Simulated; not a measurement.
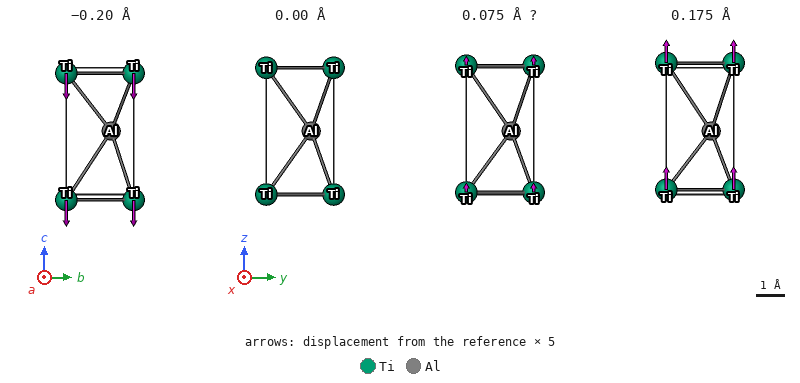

Crystalline TiAl (P-6m2): the whole Ti sublattice is shifted rigidly, along Cartesian [0 0 1], all else fixed. Style: ball-and-stick. Shown: the cell of the calculation, along the a axis. Purple arrows: displacements from the reference.

Method: DFT PBEsol, scalar-relativistic, plane waves, PAW. (plane-wave cutoff 420 eV; k-point mesh 18 × 18 × 10; occupations gaussian; smearing width 0.15 eV; no spin polarisation). Energies (free energies at the smearing named) are counted from the cell as listed in its source, which wasn't relaxed.

| displacement (Å) | E − E(ref) (meV/cell) |
| --- | --- |
| −0.200 | 135.5 |
| −0.100 | 33.4 |
| 0.000 | 0.0 |
| 0.025 | 2.1 |
| 0.050 | 8.3 |
| 0.075 | ? |
| 0.125 | 52.4 |
| 0.150 | 75.6 |
| 0.175 | 103.3 |

Fill in the missing row.

Answer. A straight line between the two neighbours gives 23.0 meV/cell. A cubic through the four nearest rows (0.025, 0.050, 0.125, 0.150) gives, with Lagrange weights, (−0.3000)(2.1) + (1.0000)(8.3) + (0.5000)(52.4) + (−0.2000)(75.6) = 18.8 meV/cell. The calculation gives 18.8 meV/cell, so the cubic is right to the digits shown and the straight line 4.2 meV/cell too high, as the curve bends upwards here.

The whole profile:

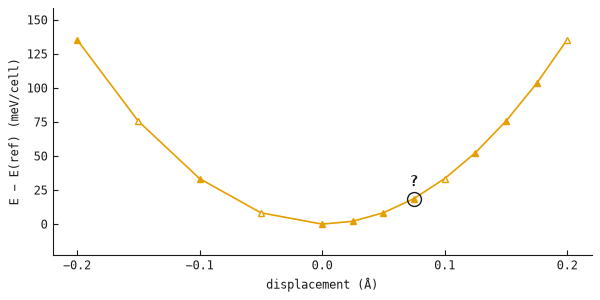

Run times: 9 of the runs behind this (PBEsol single point; inputs of 2 atoms) took 20 to 35 s of wall time each (median 24 s), on one thread of Intel Xeon at 2.5 GHz (Skylake/Cascade Lake). Launch command: `dft run input.yaml --threads 1 --pin off --max-ram 2560MiB --backend cpu --events-out ev --progress --plain --runs-dir out`. The hosts were shared, so the times are rough. The program was a development build.
